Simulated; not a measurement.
# LuTe: what the fields show

The calculation's input:

```
crystal:
  lattice:
    - [0.0, 3.0069086034, 3.0069086034]
    - [3.0069086034, 0.0, 3.0069086034]
    - [3.0069086034, 3.0069086034, 0.0]
  atoms:
    - { symbol: Lu, position: [0.0, 0.0, 0.0] }
    - { symbol: Te, position: [0.5, 0.5, 0.5] }
kpoints:
  mp_grid: { grid: [12, 12, 12] }
  band_path:
    path:
      - [0.0, 0.0, 0.0]
      - [0.5, 0.0, 0.5]
      - [0.625, 0.25, 0.625]
      - [0.375, 0.375, 0.75]
      - [0.0, 0.0, 0.0]
      - [0.5, 0.5, 0.5]
      - [0.5, 0.25, 0.75]
      - [0.5, 0.0, 0.5]
    npoints: 5
scf:
  occupations: { method: fermi_dirac, width: 0.08 }
hamiltonian:
  xc: pbesol
  pseudopotentials: { kind: paw }
output:
  forces: true
  stress: true
  eigenvalues: true
  efg: { contact_densities: true }
  write_density: true
  write_potential: true
  elf: true
  volumetric_format: npy
```

Launched as:

```sh
dft run input.yaml --threads 1 --pin off --max-ram 2048MiB --backend cpu --events-out ev --progress --plain --runs-dir out
```

Below, planes, directions and counts refer to the conventional cell (a = 6.01 Å, b = 6.01 Å, c = 6.01 Å, α = 90.00°, β = 90.00°, γ = 90.00°).

Space group Fm-3m; a cell that goes back to a database of computed crystals (as listed there, or changed since), not necessarily the ambient phase; computed pressure about −2 GPa in this cell; computed without spin polarisation.

Theory: DFT, PBEsol, PAW with the program's default frozen-core files, scalar-relativistic.

The density is the valence pseudo-density of a PAW calculation; it isn't the true density close to the nuclei.

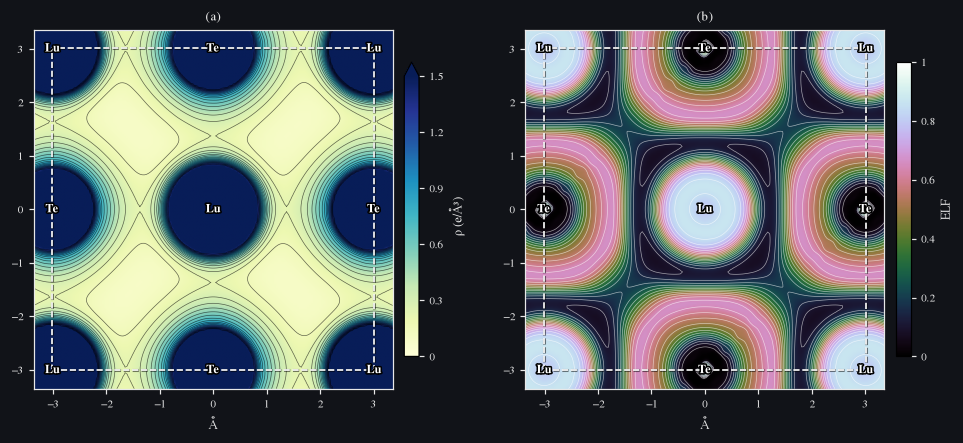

Figure 1. (a) valence pseudo-density; (b) electron localisation function on the (100) plane of the conventional cell.

### Describe what can be read from this map.

- Atoms in the plane: Lu and Te.
- Lu–Te (3.01 Å): the density is about 0.25 e/Å³ at the midpoint; the ELF peaks at about 0.65 in the valence shell of Te, 1.2 Å from its nucleus, and is about 0.40 at the midpoint.
- Between the atoms the lowest density in this plane is 0.09 e/Å³.
- The features right at Lu lie inside the PAW spheres, where the map follows smoothed inner orbitals and isn't to be read closely.

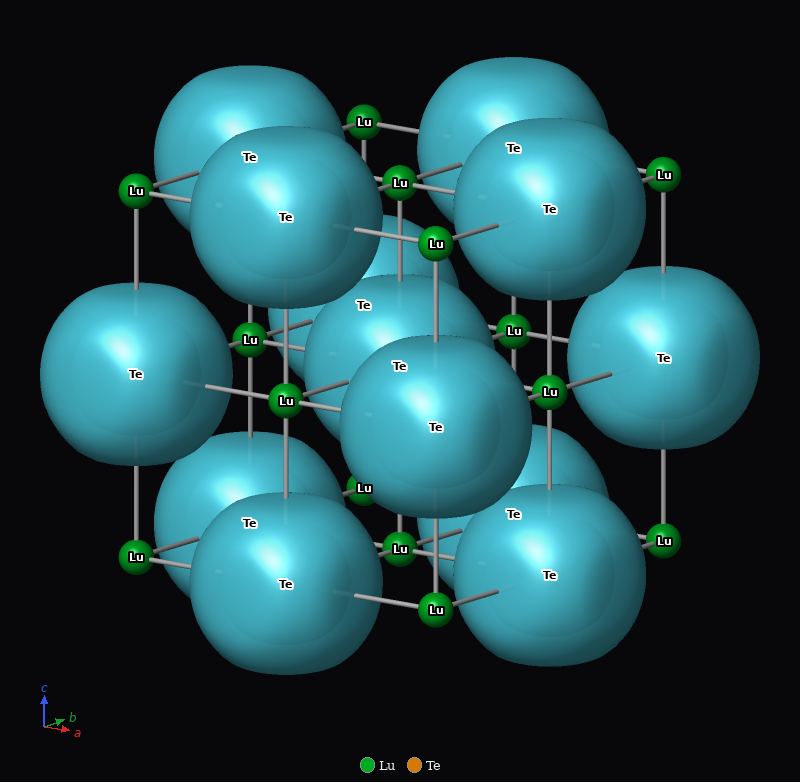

Figure 2. Isosurface of the ELF at 0.55 (cyan), seen at an oblique angle. Only the valence region is drawn (cores and ρ < 0.01 e/Å³ removed). Sticks mark near contacts.

### What do the ELF domains correspond to?

At this value the surface marks out four regions wrapped around Te (the valence shell of each), counted in one cell of 8 atoms. Regions shared between cells count once.

### Does the calculation make it a metal, or give it a gap?

It is gapless in this calculation (a metal or semimetal).

The run behind this (2 atoms in its input) took 13 s of wall time on one thread of Arm Neoverse V2, with a peak memory of 0.47 GiB. The host was shared with other jobs. The program was a development build.
